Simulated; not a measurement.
# Energy of GaP along a strain of the cell

System: GaP (Imm2, 2 atoms in the cell).
Method: DFT PBE, scalar-relativistic, plane waves, PAW, no spin polarisation.

The 7 runs differ only in the geometry, by a strain of the cell at fixed fractional positions. Against run 4, the strain is εxy = η. The structure derives from an entry of the Crystallography Open Database.

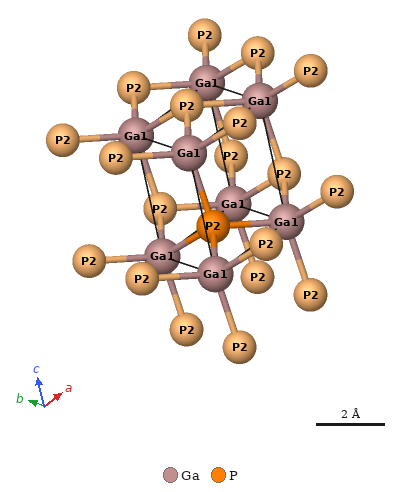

Figure 1. The structure of run 4 (ball-and-stick view of the reduced cell, seen slightly off an axis; neighbours outside the cell are drawn fainter; atoms are numbered from 1 in the order of the input). An atom can appear more than once, as a periodic image.

### Input of run 4
```yaml
crystal:
  lattice:
    - [0.006813125, 2.72525, 2.72525]
    - [2.72525, 0.006813125, 2.72525]
    - [2.732063125, 2.732063125, 0.0]
  atoms:
    - { symbol: Ga, position: [0.0, 0.0, 0.0] }
    - { symbol: P, position: [0.75, 0.75, 0.75] }
basis:
  ecutwfc: 420
kpoints:
  mp_grid: { grid: [8, 8, 8] }
hamiltonian:
  xc: pbe
scf:
  occupations: { method: gaussian, width: 0.05 }
output:
  forces: true
  stress: true
  eigenvalues: true
```

Command:
```bash
dft run input.yaml --threads 1 --pin off --max-ram 2560MiB --backend cpu --events-out ev --progress --plain --runs-dir out
```

Run 5 differs from it as follows:
```diff
-    - [0.006813125, 2.72525, 2.72525]
-    - [2.72525, 0.006813125, 2.72525]
-    - [2.732063125, 2.732063125, 0.0]
+    - [0.0102196875, 2.72525, 2.72525]
+    - [2.72525, 0.0102196875, 2.72525]
+    - [2.7354696875, 2.7354696875, 0.0]
```

### Results, with one run withheld

| run | strain parameter η (%) | free energy per atom, from the lowest run given (meV) | pressure (GPa) | gap on the mesh (eV) |
| --- | --- | --- | --- | --- |
| 1 | −1.2500 | 2.31 | 2.56 | 1.56 |
| 2 | −0.7500 | 0.55 | 2.52 | 1.62 |
| 3 | −0.1250 | 0.00 | 2.51 | 1.64 |
| 4 | 0.0000 | 0.11 | 2.51 | 1.63 |
| 5 | 0.1250 | ? | ? | ? |
| 6 | 0.5000 | 1.28 | 2.53 | 1.59 |
| 7 | 0.6250 | 1.76 | 2.54 | 1.57 |

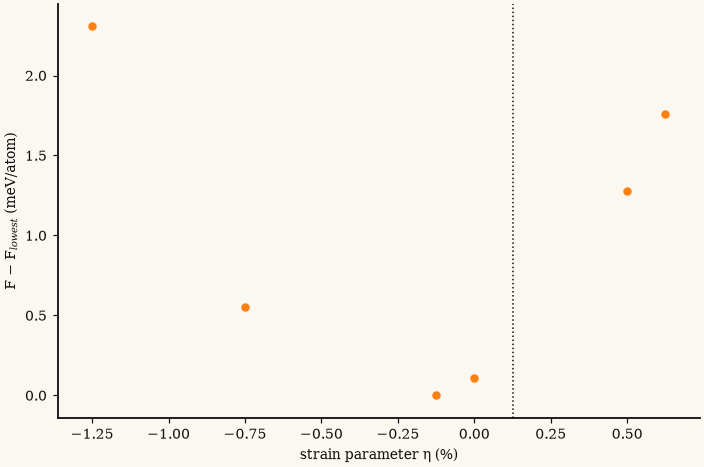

Figure 2. Free energy per atom of the runs given; the dotted line marks run 5.

What should run 5 give?

A cubic polynomial in the coordinate, fitted to the 6 runs given, misses them by under 0.01 meV per atom. With x = η + 0.1667, it reads F = −0.020664 + 0.38901 x + 2.3464 x² + 0.0012773 x³ (meV per atom). At run 5 it gives 0.29 meV per atom, and the run itself gives 0.30. The fit has its minimum at η = −0.2496 %. The gap on the mesh lies between 1.56 eV (run 1) and 1.64 eV (run 3); run 5 has 1.63 eV. These are gaps of this functional on this mesh, which can miss the band edges; they aren't the measured gap.

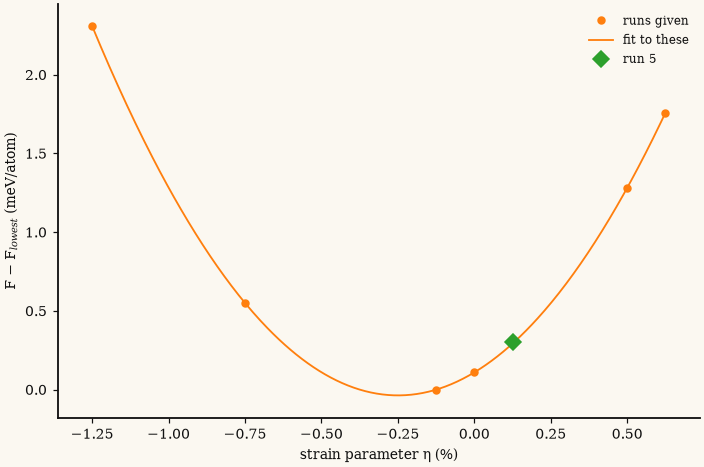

Figure 3. The fit and the withheld run.

### Output, shortened to warnings, some set-up lines, iterations and results (run 5)
```
Basis set: ecut = 420 eV, 781 PW (Γ), exchange–correlation on 54×54×54 points (8 copies of the dense FFT grid, shifted against one another)
Symmetry: 4 space group operations
k-points: 95 of 512 (time reversal used)
Initial density: superposition of atomic densities (neutral atoms: chi_scale 0, normalization atom), corrected by the library's trained network
[...]
SCF iter   1: F=—  HF=-4539.548261 eV  |F-HF|=—  |Δ(HF+E_count)|=         —  Δρ=1.56e-3  dr2=1.33e-3  ethr=1.77e-3  ⟨swp⟩=6.3  Hψ=8217  notcnv=0
SCF iter   2: F=—  HF=-4539.547373 eV  |F-HF|=—  |Δ(HF+E_count)|=   8.88e-4  Δρ=1.29e-3  dr2=4.52e-4  ethr=7.37e-6  ⟨swp⟩=2.3  Hψ=3014  notcnv=0
SCF iter   3: F=—  HF=-4539.547179 eV  |F-HF|=—  |Δ(HF+E_count)|=   1.94e-4  Δρ=4.23e-4  dr2=5.57e-5  ethr=2.51e-6  ⟨swp⟩=2.1  Hψ=2008  notcnv=0
SCF iter   4: F=—  HF=-4539.547224 eV  |F-HF|=—  |Δ(HF+E_count)|=   4.47e-5  Δρ=1.22e-4  dr2=4.06e-6  ethr=3.09e-7  ⟨swp⟩=2.0  Hψ=2102  notcnv=0
SCF iter   5: F=—  HF=-4539.547224 eV  |F-HF|=—  |Δ(HF+E_count)|=   4.40e-7  Δρ=3.17e-5  dr2=4.12e-7  ethr=2.26e-8  ⟨swp⟩=2.0  Hψ=2114  notcnv=0
SCF iter   6: F=-4539.547225 eV  HF=-4539.547225 eV  |F-HF|=2.38e-8  |Δ(HF+E_count)|=   4.49e-7  Δρ=1.03e-5  dr2=2.63e-8  ethr=5.56e-10  ⟨swp⟩=7.0  Hψ=6687  notcnv=0
SCF 1 converged in 6 iterations: F = -4539.547225 eV  dr2 = 2.63e-8
SCF converged after 6 iterations
Free energy (F): -4539.547225 eV
Harris-Foulkes:  -4539.547225 eV  (|F-HF|=2.38e-8)
Internal energy: -4539.547225 eV  (E = F + TS)
E sigma→0 (E₀):  -4539.547225 eV
Fermi energy:    7.911216 eV
--- Per-component energies (eV) ---
  E_band       = -58.218156
  E_kinetic    = 186.316899
  E_local      = -2200.466642  (includes V_loc(G=0)·N_el)
  E_nonlocal   = 458.831074
  E_hartree    = 1017.554139
  E_xc         = -130.788222
  E_vxc        = -119.040647  (∫ρ·V_xc dr)
  E_paw        = -2558.355285  (= ΣΔE_a)
  E_vpaw       = -418.960164  (= ΣTr[D̂ρ^β])
  E_aug_tail   = -0.000104  (compensation charges beyond the density's cutoff)
  E_ewald      = -1312.639084
  E_smearing   = -0.000000  (= −TS)
  E_closure    = 0.000000  (closes the sum)
  Σ components = -4539.547225   (vs F -4539.547225, Δ=0.00e0)
--- Forces (eV/Å), atoms counted from 1 ---
  atom   1  Ga     0.00000000     0.00000000    -0.05915606
  atom   2  P     -0.00000000    -0.00000000     0.05915717
  max |Σ_I F_I| component: 1.11e-6 eV/Å
--- Stress (GPa, compression-positive) ---
        2.513391      -0.686826      -0.000000
       -0.686826       2.513391      -0.000000
       -0.000000      -0.000000       2.510559
  P = ⅓ Tr σ = 2.5124 GPa (25.124 kbar)
```

Timing: 7 timed runs behind this (PBE single point; inputs of 2 atoms) needed 8.2 to 10 s of wall time each (median 9.3 s), on one thread of Intel Xeon at 2.5 GHz (Skylake/Cascade Lake). The hosts were shared, so the times are rough. The program was a development build.
